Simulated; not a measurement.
**Two runs on TiO$_{2}$**

System: TiO$_{2}$ (P4₂/mnm, 6 atoms in the cell).
Method of run 1: DFT PBE, scalar-relativistic, plane waves, PAW, no spin polarisation.

The structure derives from a Materials Project entry. Text and figures count atoms from 1; the logs count them from 0 in places.

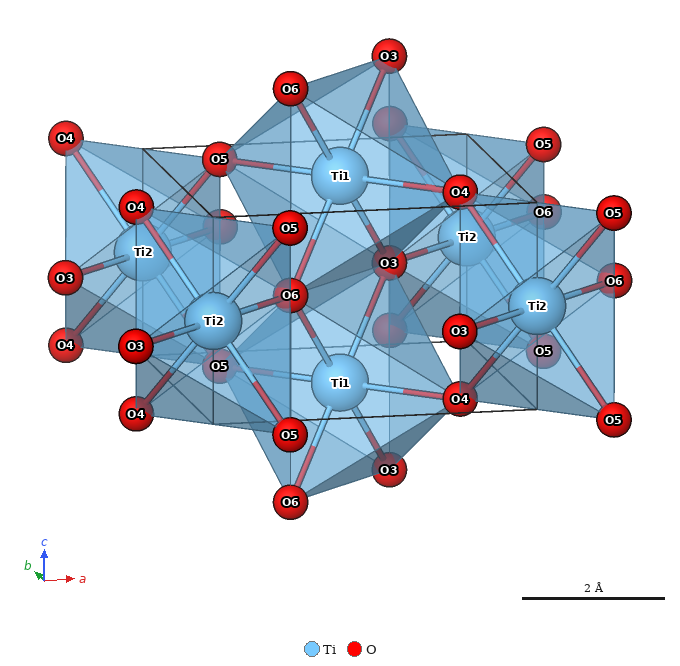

The structure as given in the input (polyhedral view of the cell of the calculation, seen slightly off an axis; polyhedra are completed across the faces of the cell; atoms are numbered from 1 in the order of the input).

## The input, run 1
```yaml
crystal:
  lattice:
    - [4.673312667, 0.0, 0.0]
    - [0.0, 4.673312667, 0.0]
    - [0.0, 0.0, 2.98301448]
  atoms:
    - { symbol: Ti, position: [0.5, 0.5, 0.0] }
    - { symbol: Ti, position: [0.0, 0.0, 0.5] }
    - { symbol: O, position: [0.6948714786, 0.6948714786, 0.5] }
    - { symbol: O, position: [0.8051285214, 0.1948714786, 0.0] }
    - { symbol: O, position: [0.1948714786, 0.8051285214, 0.0] }
    - { symbol: O, position: [0.3051285214, 0.3051285214, 0.5] }
basis:
  ecutwfc: 420
kpoints:
  mp_grid: { grid: [6, 6, 10] }
hamiltonian:
  xc: pbe
scf:
  occupations: { method: gaussian, width: 0.02 }
output:
  forces: true
  stress: true
  eigenvalues: true
relax:
  adjacent_minimum: "off"
  f_tol: 0.008
  max_steps: 50
  cell: { stress_tol: 0.08, p_target: -2.0 }
```

Command:
```bash
dft run input.yaml --threads 1 --pin off --max-ram 2560MiB --backend cpu --events-out ev --progress --plain --runs-dir out
```

Hardware: 1 thread of Intel Xeon (Granite Rapids), 192 GiB of memory available, shared host.

## Output, shortened to warnings, some set-up lines, iterations and results (run 1)
```
Basis set: ecut = 420 eV, 1257 PW (Γ), exchange–correlation on 64×64×40 points (8 copies of the dense FFT grid, shifted against one another)
Symmetry: 16 space group operations
k-points: 60 of 360
Initial density: superposition of atomic densities (neutral atoms: chi_scale 0, normalization atom), corrected by the library's trained network
[...]
SCF iter   1: F=—  HF=-7277.287380 eV  |F-HF|=—  |Δ(HF+E_count)|=         —  Δρ=2.25e-3  dr2=2.13e-3  ethr=1.77e-3  ⟨swp⟩=5.5  Hψ=7309  notcnv=0
SCF iter   2: F=—  HF=-7277.288136 eV  |F-HF|=—  |Δ(HF+E_count)|=   7.55e-4  Δρ=1.41e-3  dr2=7.40e-4  ethr=4.45e-6  ⟨swp⟩=2.5  Hψ=3590  notcnv=0  defer=91
SCF iter   3: F=—  HF=-7277.288311 eV  |F-HF|=—  |Δ(HF+E_count)|=   1.75e-4  Δρ=6.82e-4  dr2=1.42e-4  ethr=1.54e-6  ⟨swp⟩=2.0  Hψ=2692  notcnv=0  defer=91
SCF iter   4: F=—  HF=-7277.288502 eV  |F-HF|=—  |Δ(HF+E_count)|=   1.91e-4  Δρ=2.20e-4  dr2=2.03e-5  ethr=2.97e-7  ⟨swp⟩=2.3  Hψ=2672  notcnv=0  defer=91
SCF iter   5: F=—  HF=-7277.288624 eV  |F-HF|=—  |Δ(HF+E_count)|=   1.22e-4  Δρ=4.16e-5  dr2=1.15e-6  ethr=4.23e-8  ⟨swp⟩=2.0  Hψ=2465  notcnv=0  defer=91
[... 41 lines ...]
SCF iter   3: F=—  HF=-7277.301113 eV  |F-HF|=—  |Δ(HF+E_count)|=   2.86e-9  Δρ=2.25e-6  dr2=4.00e-9  ethr=1.58e-11  ⟨swp⟩=2.4  Hψ=2630  notcnv=0
SCF iter   4: F=—  HF=-7277.301113 eV  |F-HF|=—  |Δ(HF+E_count)|=   1.11e-9  Δρ=1.36e-6  dr2=1.05e-9  ethr=8.34e-12  ⟨swp⟩=2.2  Hψ=2564  notcnv=0
SCF iter   5: F=-7277.301113 eV  HF=-7277.301113 eV  |F-HF|=4.64e-11  |Δ(HF+E_count)|=  8.00e-11  Δρ=5.61e-7  dr2=1.00e-10  ethr=1.00e-12  ⟨swp⟩=2.9  Hψ=6859  notcnv=0
SCF 7 converged in 5 iterations: F = -7277.301113 eV  dr2 = 1.00e-10
relax step   7: F+E_penalty+E_count = -7277.30111255 eV  Δ(F+E_penalty+E_count) = +7.604e-5 eV  max|allowed force component| = 9.622e-7 eV/Å  Δτ_max = 0.0000 Å  P = -2.000 …
basis re-selected at this cell: Δ(F+E_penalty+E_count) = +7.604e-5 eV, ΔP = -0.001 GPa vs the last step (what re-selecting the basis moved, of the pressure what is left beyond the Pulay correction that the steps carried, after the strain that the cell walked since its last selection, with what the …
SCF converged after 5 iterations
Free energy (F): -7277.301113 eV
Harris-Foulkes:  -7277.301113 eV  (|F-HF|=4.64e-11)
Internal energy: -7277.301113 eV  (E = F + TS)
E sigma→0 (E₀):  -7277.301113 eV
Fermi energy:    9.524729 eV
--- Per-component energies (eV) ---
  E_band       = -413.702162
  E_kinetic    = 1242.664371
  E_local      = -3150.579080  (includes V_loc(G=0)·N_el)
  E_nonlocal   = 196.200426
  E_hartree    = 1197.709555
  E_xc         = -491.762346
  E_vxc        = -622.707755  (∫ρ·V_xc dr)
  E_paw        = -2721.243476  (= ΣΔE_a)
  E_vpaw       = -474.709353  (= ΣTr[D̂ρ^β])
  E_aug_tail   = 0.010237  (compensation charges beyond the density's cutoff)
  E_ewald      = -3550.300799
  E_smearing   = -0.000000  (= −TS)
  E_closure    = -0.000000  (closes the sum)
  Σ components = -7277.301113   (vs F -7277.301113, Δ=0.00e0)
--- Forces (eV/Å), atoms counted from 1 ---
  atom   1  Ti     0.00000000     0.00000000     0.00000000
  atom   2  Ti    -0.00000000     0.00000000     0.00000000
  atom   3  O      0.00000096     0.00000096     0.00000000
  atom   4  O     -0.00000096     0.00000096     0.00000000
  atom   5  O      0.00000096    -0.00000096     0.00000000
  atom   6  O     -0.00000096    -0.00000096     0.00000000
  max |Σ_I F_I| component: 1.33e-18 eV/Å
--- Stress (GPa, compression-positive) ---
       -2.000276       0.000000       0.000000
        0.000000      -2.000276       0.000000
        0.000000       0.000000      -2.000783
  P = ⅓ Tr σ = -2.0004 GPa (-20.004 kbar)
--- Relaxed structure (5 steps of the walk, 5 accepted, 2 SCFs on fresh bases) ---
  F+E_penalty+E_count = -7277.30111255 eV   max|allowed force component| = 9.622e-7 eV/Å   (the final SCF, on the basis selected at the relaxed cell)
  cell:  # Å, volume = 64.5590 Å³
    - [4.663323724730398, -2.5076807300457953e-34, 0.0]
    - [-2.5076807300457953e-34, 4.663323724730398, 0.0]
    - [0.0, 0.0, 2.968694532188992]
  atoms:
    - { symbol: Ti, position: [0.49999999999999994, 0.49999999999999994, 0.0] }
[...]
```

Run 2 used a changed input.

## The two runs side by side

| quantity | run 1 | run 2 |
| --- | --- | --- |
| outcome | converged | converged |
| free energy per atom (eV) | −1212.8835 | −1213.1110 |
| gap on the mesh (eV) | 1.86 | 1.86 |
| pressure (GPa) | −2.00 | −2.01 |
| volume per atom (Å³) | 10.76 | 10.58 |
| largest force (eV/Å) | 0.000 | 0.000 |
| SCF iterations | 37 | 41 |
| irreducible k-points | 60 | 60 |
| wall time (shared host) | 25 s | 33 s |

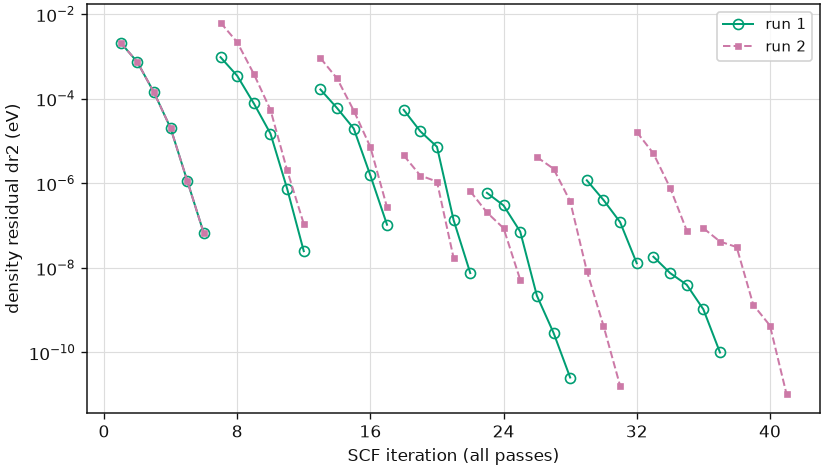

Convergence of the two runs: density residual dr2 against the SCF iteration. A break in a curve parts two SCF passes. Run 1 takes 37 iterations in all, and run 2 takes 41.

What was changed in the input?

The change (lines with − go, lines with + come):
```diff
+  dispersion: d3bjatm
```

The total energies belong to different models, so their difference says nothing on which is more stable or more accurate. The volume per atom goes from 10.76 to 10.58 Å³. The SCF takes 41 iterations over all geometry steps against 37.

## Output, shortened to warnings, some set-up lines, iterations and results (run 2)
```
Basis set: ecut = 420 eV, 1257 PW (Γ), exchange–correlation on 64×64×40 points (8 copies of the dense FFT grid, shifted against one another)
Symmetry: 16 space group operations
k-points: 60 of 360
Initial density: superposition of atomic densities (neutral atoms: chi_scale 0, normalization atom), corrected by the library's trained network
[...]
SCF iter   1: F=—  HF=-7278.616383 eV  |F-HF|=—  |Δ(HF+E_count)|=         —  Δρ=2.25e-3  dr2=2.13e-3  ethr=1.77e-3  ⟨swp⟩=5.5  Hψ=7309  notcnv=0
SCF iter   2: F=—  HF=-7278.617139 eV  |F-HF|=—  |Δ(HF+E_count)|=   7.55e-4  Δρ=1.41e-3  dr2=7.40e-4  ethr=4.45e-6  ⟨swp⟩=2.5  Hψ=3590  notcnv=0  defer=91
SCF iter   3: F=—  HF=-7278.617314 eV  |F-HF|=—  |Δ(HF+E_count)|=   1.75e-4  Δρ=6.82e-4  dr2=1.42e-4  ethr=1.54e-6  ⟨swp⟩=2.0  Hψ=2692  notcnv=0  defer=91
SCF iter   4: F=—  HF=-7278.617505 eV  |F-HF|=—  |Δ(HF+E_count)|=   1.91e-4  Δρ=2.20e-4  dr2=2.03e-5  ethr=2.97e-7  ⟨swp⟩=2.3  Hψ=2672  notcnv=0  defer=91
SCF iter   5: F=—  HF=-7278.617627 eV  |F-HF|=—  |Δ(HF+E_count)|=   1.22e-4  Δρ=4.16e-5  dr2=1.15e-6  ethr=4.23e-8  ⟨swp⟩=2.0  Hψ=2465  notcnv=0  defer=91
[... 47 lines ...]
SCF iter   4: F=—  HF=-7278.665853 eV  |F-HF|=—  |Δ(HF+E_count)|=   2.24e-9  Δρ=1.84e-6  dr2=1.34e-9  ethr=6.48e-11  ⟨swp⟩=2.0  Hψ=2323  notcnv=0
SCF iter   5: F=—  HF=-7278.665853 eV  |F-HF|=—  |Δ(HF+E_count)|=  8.13e-10  Δρ=1.05e-6  dr2=4.33e-10  ethr=2.79e-12  ⟨swp⟩=2.2  Hψ=2616  notcnv=0
SCF iter   6: F=-7278.665853 eV  HF=-7278.665853 eV  |F-HF|=6.37e-12  |Δ(HF+E_count)|=  3.06e-10  Δρ=2.05e-7  dr2=1.02e-11  ethr=1.00e-12  ⟨swp⟩=4.1  Hψ=5874  notcnv=0
SCF 8 converged in 6 iterations: F = -7278.665853 eV  dr2 = 1.02e-11
relax step   8: F+E_penalty+E_count = -7278.66585294 eV  Δ(F+E_penalty+E_count) = +2.561e-4 eV  max|allowed force component| = 8.472e-6 eV/Å  Δτ_max = 0.0000 Å  P = -2.013 …
basis re-selected at this cell: Δ(F+E_penalty+E_count) = +2.561e-4 eV, ΔP = -0.003 GPa vs the last step (what re-selecting the basis moved, of the pressure what is left beyond the Pulay correction that the steps carried, after the strain that the cell walked since its last selection, with what the …
SCF converged after 6 iterations
Free energy (F): -7278.665853 eV
Harris-Foulkes:  -7278.665853 eV  (|F-HF|=6.37e-12)
Internal energy: -7278.665853 eV  (E = F + TS)
E sigma→0 (E₀):  -7278.665853 eV
Fermi energy:    9.793036 eV
--- Per-component energies (eV) ---
  E_band       = -402.665734
  E_kinetic    = 1244.890405
  E_local      = -3118.188435  (includes V_loc(G=0)·N_el)
  E_nonlocal   = 196.303968
  E_hartree    = 1186.464096
  E_xc         = -492.308423
  E_vxc        = -623.458939  (∫ρ·V_xc dr)
  E_paw        = -2721.585900  (= ΣΔE_a)
  E_vpaw       = -475.151105  (= ΣTr[D̂ρ^β])
  E_aug_tail   = 0.010207  (compensation charges beyond the density's cutoff)
  E_ewald      = -3572.889602
  E_disp       = -1.362169  (pairwise vdW)
  E_smearing   = -0.000000  (= −TS)
  E_closure    = 0.000000  (closes the sum)
  Σ components = -7278.665853   (vs F -7278.665853, Δ=0.00e0)
--- Forces (eV/Å), atoms counted from 1 ---
  atom   1  Ti    -0.00000000    -0.00000000    -0.00000000
  atom   2  Ti    -0.00000000    -0.00000000     0.00000000
  atom   3  O     -0.00000847    -0.00000847     0.00000000
  atom   4  O      0.00000847    -0.00000847    -0.00000000
  atom   5  O     -0.00000847     0.00000847     0.00000000
  atom   6  O      0.00000847     0.00000847    -0.00000000
  max |Σ_I F_I| component: 6.02e-18 eV/Å
--- Stress (GPa, compression-positive) ---
       -2.014547      -0.000000       0.000000
       -0.000000      -2.014547       0.000000
        0.000000       0.000000      -2.010563
  P = ⅓ Tr σ = -2.0132 GPa (-20.132 kbar)
--- Relaxed structure (6 steps of the walk, 6 accepted, 2 SCFs on fresh bases) ---
  F+E_penalty+E_count = -7278.66585294 eV   max|allowed force component| = 8.472e-6 eV/Å   (the final SCF, on the basis selected at the relaxed cell)
  cell:  # Å, volume = 63.5036 Å³
    - [4.631292999699008, 4.473632521893544e-34, 0.0]
    - [4.473632521893544e-34, 4.631292999699008, 0.0]
    - [0.0, 0.0, 2.960696183769391]
  atoms:
[...]
```
